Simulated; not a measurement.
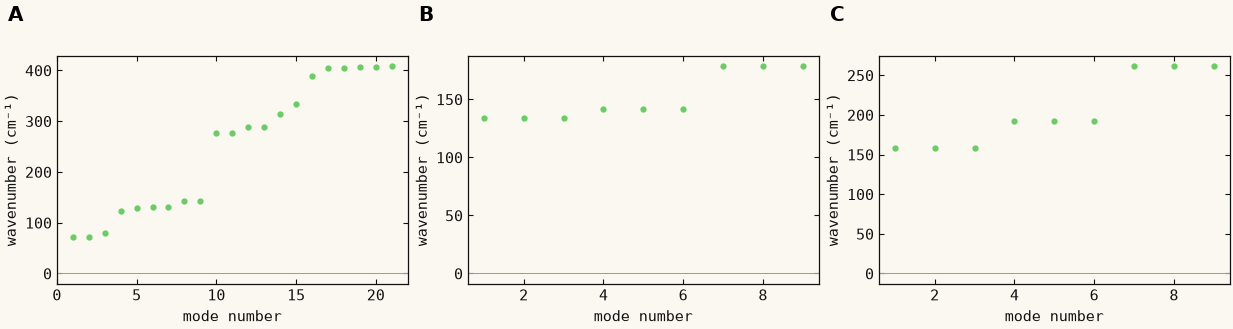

Each panel shows the zone-centre optical phonon frequencies (the three acoustic modes are left out) for one of these solids: Cu₃Pd, Pm-3m (No. 221), 12.0 Å³/atom; HfIr₃, Pm-3m (No. 221), 15.1 Å³/atom; InP₃, R-3m (No. 166), 19.6 Å³/atom.

How it was computed, with an electronic-structure code: harmonic phonon frequencies at the zone centre with atoms at rest in the given cell, without the long-range term of polar modes, the three translations left out, imaginary frequencies are negative; plane waves with PAW datasets, Γ-centred k mesh. Level: PBEsol, no spin polarisation.

Match the panels to the solids.

Answer. A is InP₃ (modes from 71.0 to 408.7 cm⁻¹); B is HfIr₃ (modes from 133.8 to 178.7 cm⁻¹); C is Cu₃Pd (modes from 158.7 to 261.7 cm⁻¹).

For Cu₃Pd, limits of the calculation: a known weakness of the program can leave such a cell on a higher state; metal sensitive to the k mesh.

For HfIr₃, limits of the calculation: metal sensitive to the k mesh.

For InP₃, limits of the calculation: metal sensitive to the k mesh.

Time and hardware: 3 timed runs behind this (PBEsol phonon) took 1.8 to 14 min of wall time each, on 1 to 4 threads of Arm Neoverse V1. Launch command of the longest: `dft run input.yaml --threads 1 --pin off --max-ram 3072MiB --backend cpu --events-out ev --progress --plain --runs-dir out`. The hosts were shared, and the program was a development build.
